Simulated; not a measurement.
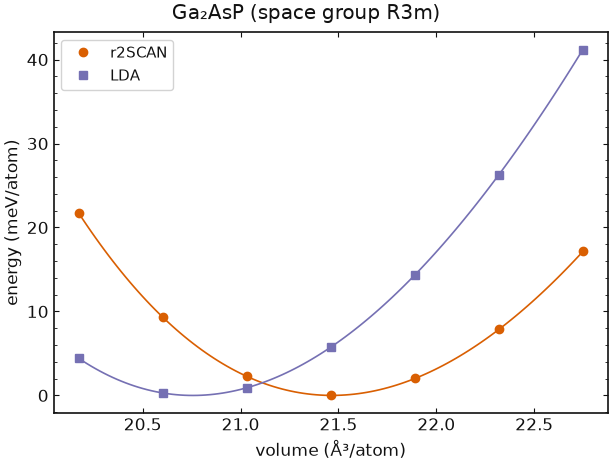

How it was computed, with an electronic-structure code: plane-wave DFT, no spin polarisation; energies at scaled volumes of the given cell, shape and fractions fixed, counted from the fit's minimum, third-order Birch-Murnaghan fit. All runs: no spin polarisation.

```
       setting        value
        k mesh        8×8×8
   occupations  Fermi–Dirac
smearing width      0.05 eV
    potentials   built-in PAW
```

**Figure.** Energy against volume, with one curve for each functional, for Ga₂AsP (space group R3m).

Settings that differ: r2SCAN: density cutoff 2000 eV, wave cutoff 500 eV; LDA: density cutoff 1680 eV, wave cutoff 420 eV.

The fitted equilibrium volumes, smallest first, are LDA 20.756, r2SCAN 21.466 Å³/atom. The fitted bulk moduli, smallest first, are r2SCAN 79.7, LDA 82.0 GPa.

Note: shape and atomic fractions are frozen while scaling, which makes layered, chain and framework solids too stiff.

Timing: 16 timed runs behind this (inputs of 4 atoms) took 6.3 to 67 s of wall time each (median 8.4 s), on 2 threads of Intel Xeon 6975P-C (Granite Rapids) or Intel Xeon Platinum 8375C (Ice Lake). The hosts were shared with other jobs. The program was a development build.
